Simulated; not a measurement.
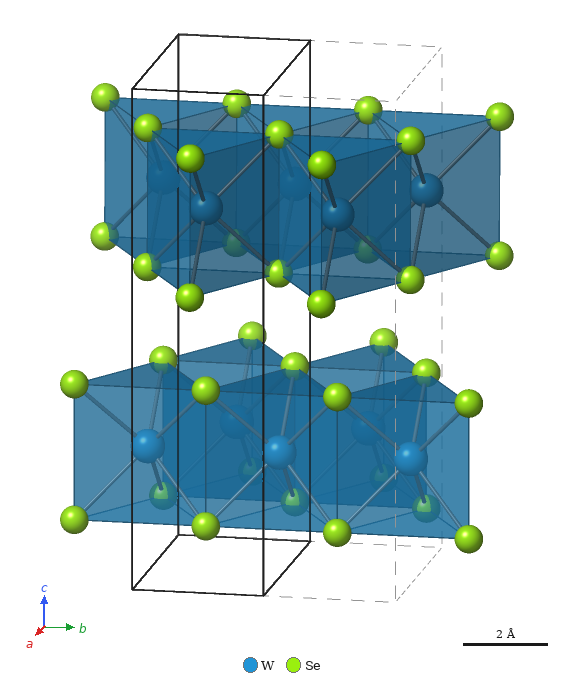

Shown here is a polyhedral view of the crystal, taken slightly off an axis. A block of 1×2×1 cells is shown, with one conventional unit cell in solid outline. Some atoms of the next cells are drawn as well. Cell: a = 5.595 Å, b = 3.230 Å, c = 12.415 Å, α = 90.00°, β = 90.00°, γ = 90.00°.

The formula is WSe2. The atoms follow space group Cm (No. 8); the Bravais lattice is base-centred monoclinic. Atoms per cell: 12 (4 W, 8 Se). The polyhedra are WSe6 trigonal prisms; they share edges. W bonds to six Se in a trigonal prismatic arrangement at about 2.5 to 2.6 Å. The Se atoms are each bonded to three W in a trigonal pyramidal arrangement at about 2.5 to 2.6 Å. Some metal-metal contacts may not be counted. The contacts within bonding distance build WSe2 layers parallel to (001).

It derives from a structure as deposited in the Crystallography Open Database. The cell was then strained or its atoms displaced on purpose. A calculation with the program used it as input.

At this level of theory the run's own cell isn't at rest (force components up to 1.0 eV/Å), so its distances can differ from those at equilibrium, the more so the softer the solid.

Cost: the PBEsol+D3(BJ) single point behind this (6 atoms in its input) took 59 s on one thread of Intel Xeon Platinum 8488C (Sapphire Rapids), with a peak memory of 0.95 GiB. Command: `dft run input.yaml --threads 1 --pin off --max-ram 2560MiB --backend cpu --events-out ev --progress --plain --runs-dir out`. The host was shared with other jobs. The program was a development build.
